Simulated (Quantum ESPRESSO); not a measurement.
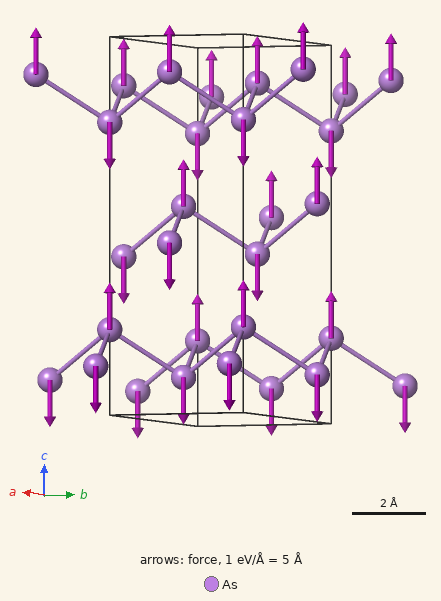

Starting geometry of solid As (set up in R-3m) with the computed forces as purple arrows. A ball-and-stick model of the conventional cell (3 times the calculation's cell), seen from a free direction. Lengths and directions refer to the drawn axes.

The run lets cell and atoms move.

Computed with Kohn-Sham DFT of a periodic cell, LDA, PseudoDojo 0.4.1 SR LDA standard (Quantum ESPRESSO).

The input:
```
&CONTROL
  calculation = 'vc-relax'
  prefix = 'pwscf'
  outdir = './tmp'
  pseudo_dir = './pseudo'
  tprnfor = .true.
  tstress = .true.
  disk_io = 'low'
  nstep = 40
  forc_conv_thr = 0.0004
  etot_conv_thr = 1d-05
/
&SYSTEM
  ibrav = 0
  nat = 2
  ntyp = 1
  ecutwfc = 80
  nbnd = 22
  occupations = 'smearing'
  smearing = 'fd'
  degauss = 0.00367493
/
&ELECTRONS
  conv_thr = 4d-10
  electron_maxstep = 120
  mixing_beta = 0.5
/
&IONS
  ion_dynamics = 'bfgs'
/
&CELL
  cell_dynamics = 'bfgs'
  press = 0
  press_conv_thr = 0.3
/
ATOMIC_SPECIES
As    74.9216 As.upf
CELL_PARAMETERS angstrom
   1.8807968987    1.0858785957    3.5140619945
  -1.8807968987    1.0858785957    3.5140619945
   0.0000000000   -2.1717571915    3.5140619945
ATOMIC_POSITIONS crystal
As     0.2260000000    0.2260000000    0.2260000000
As     0.7740000000    0.7740000000    0.7740000000
K_POINTS automatic
9 9 9 0 0 0
```

Run as
```bash
OMP_NUM_THREADS=1 pw.x -in pw.in > pw.out
```

**Is this structure relaxed? If not, where do the atoms go?**

It isn't relaxed: the largest force vector, on As atoms, is 0.26 eV/Å. The atoms end up moving mostly along the starting forces (cosine between the two patterns 1.00). The largest moves relative to the cell, 0.045 Å, are those of As atoms. The volume changes by −5.5 %, with a = b 3.762 → 3.761 Å (0.0 %), c 10.542 → 9.972 Å (−5.4 %). Some distances before and after: As–As 2.506 → 2.517 Å. The space group stays R-3m (No. 166). After 10 geometry steps the energy has fallen by 29.0 meV per cell of the calculation. The largest force component goes from 0.26 to 0.0011 eV/Å. The pressure goes from −1.64 to −0.02 GPa.

The LDA cell relaxation behind this (2 atoms in its input) took 15 min of wall time on one thread of Arm Neoverse V2. The host was shared with other jobs. Quantum ESPRESSO was version 7.5.
